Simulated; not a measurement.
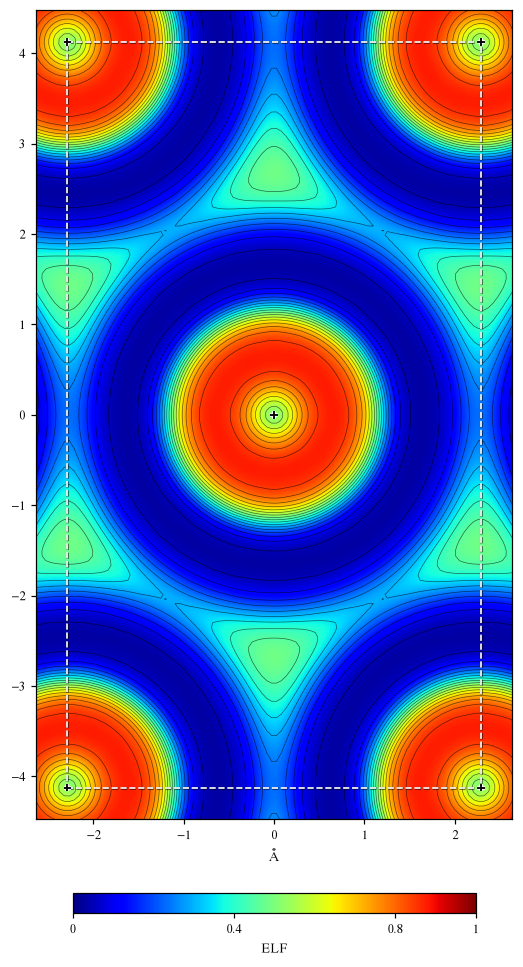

The electron localisation function on a plane through atoms (crosses mark nuclei in the plane).

All numbers below come from DFT PBEsol, scalar-relativistic, plane waves, PAW.

Candidates:
A. K, a = 4.57 Å, b = 4.57 Å, c = 6.86 Å, α = 90.00°, β = 90.00°, γ = 90.00°. Space group I4/mmm; computed without spin polarisation.
B. Cu, a = 2.52 Å, b = 2.52 Å, c = 4.12 Å, α = 90.00°, β = 90.00°, γ = 120.00°. Space group P6₃/mmc; computed without spin polarisation.
C. Ba, a = 4.33 Å, b = 4.33 Å, c = 7.09 Å, α = 90.00°, β = 90.00°, γ = 120.00°. Space group P6₃/mmc.

Q: Which system is this?

A: Candidate A: K on the (101) plane of the conventional cell, which holds K. K–K (4.57 Å): the ELF is about 0.25 at the midpoint (no shared electron pair shows on this line).

Wall times: PBEsol single point, 12 s; PBEsol cell relaxation (2 runs, 2 atoms), 27 to 47 s each. They ran on one thread of Arm Neoverse V1. The times give a sense of scale, and aren't a controlled comparison. The hosts were shared with other jobs. The program was a development build.
